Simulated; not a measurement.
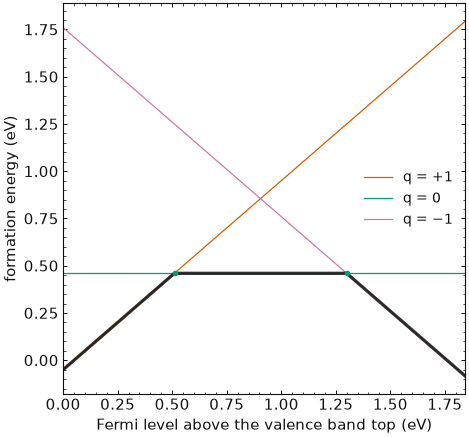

How it was computed, with an electronic-structure code: charge states of a point defect in a periodic supercell, each relaxed, energies over the elements' standard states with the Fermi level at the host's valence band top, point-charge and potential alignment terms added, no band filling term, levels over that top; plane waves with PAW datasets; energies extrapolated to zero smearing. Level: r2SCAN, allowed.

```csv
setting,value
host atoms in supercell,32
wave cutoff,500 eV
k mesh,2×2×2
occupations,Gaussian
smearing width,0.01 eV
k shift,"(0.5, 0.5, 0.5) (mesh steps)"
start displacement,0.06 Å
defect kind,substitution
removed element,Ga
added element,Ti
defect place,"(0, 0, 0) (fraction of the host cell vector)"
host gap,1.844 eV
static dielectric xx yy zz,"(11.39, 11.39, 11.39)"
```

The given structure:
```xyz
2
Lattice="0.0000 2.7258 2.7258 2.7258 0.0000 2.7258 2.7258 2.7258 0.0000" Properties=species:S:1:pos:R:3 pbc="T T T"
Ga    0.0000    0.0000    0.0000
P     4.0887    4.0887    4.0887
```

Figure. Formation energy of each charge state against the Fermi level for substitution (removed Ga, added Ti) in GaP. The thick line follows the lowest charge state; the axis spans the host's computed gap.

The stable charge changes at 0.51 eV (+1/0) and 1.30 eV (0/−1) above the valence band top. The lowest state is +1 at the valence band top, 0 at mid-gap and −1 at the conduction band bottom, 1.84 eV higher. With the Fermi level at mid-gap the formation energy is 0.5 eV against the elements' standard states.

Keep in mind: a crossing between the sampled k points may be missed; charged cell in a neutralising background; coarse k mesh; potential alignment in doubt; random start near the defect, other minima possible; small supercell; starting moments lost; state may not be the lowest.

Wall time of the runs with 32 atoms in the input: r2SCAN single point, 15 s; r2SCAN relaxation (3 runs), 6.1 to 9.9 min each. They ran on 8 threads of Intel Xeon at 2.5 GHz (Skylake/Cascade Lake). Launch command: `dft run input.yaml --threads 8 --pin off --max-ram 20480MiB --backend cpu --events-out ev --progress --plain --runs-dir out`. The times give a sense of scale, and aren't a controlled comparison. The machines were shared, so the times are rough. The program was a development build.
